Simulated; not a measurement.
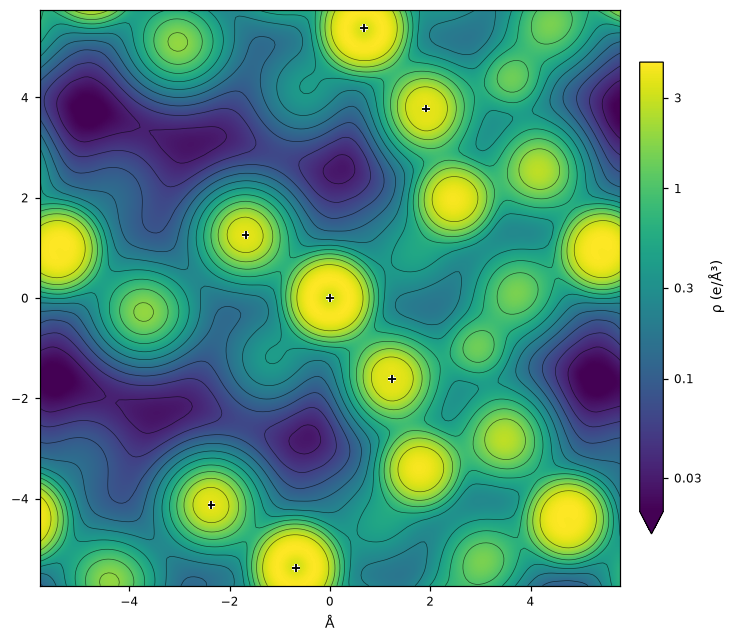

The valence electron density on a plane through atoms (crosses mark nuclei in the plane).

Method: DFT LDA, scalar-relativistic, plane waves, PAW.

Candidates:
A. BaCu2SnS4, a = 6.26 Å, b = 6.26 Å, c = 15.36 Å, α = 90.00°, β = 90.00°, γ = 120.00°. Space group P3₁21; a cell that goes back to a database of computed crystals (as listed there, or changed since), not necessarily the ambient phase; computed without spin polarisation.
B. Ta3N5, a = 3.85 Å, b = 10.16 Å, c = 10.17 Å, α = 90.00°, β = 90.00°, γ = 90.00°. Space group Cmcm.

**Which candidate gave the map?**

Candidate B: Ta3N5 on the (111) plane of the conventional cell, which holds Ta and N. Ta–N (2.03 Å): the density is about 0.88 e/Å³ at the midpoint. Ta–N (2.11 Å): ρ is about 0.73 e/Å³ halfway.

Cost: of two timed runs behind this (LDA cell relaxation), the shorter needed 6.1 min of wall time and the longer 6.8 min, on 4 to 8 threads of Arm Neoverse V2 or Intel Xeon at 2.5 GHz (Skylake/Cascade Lake). Shared hosts; development build.
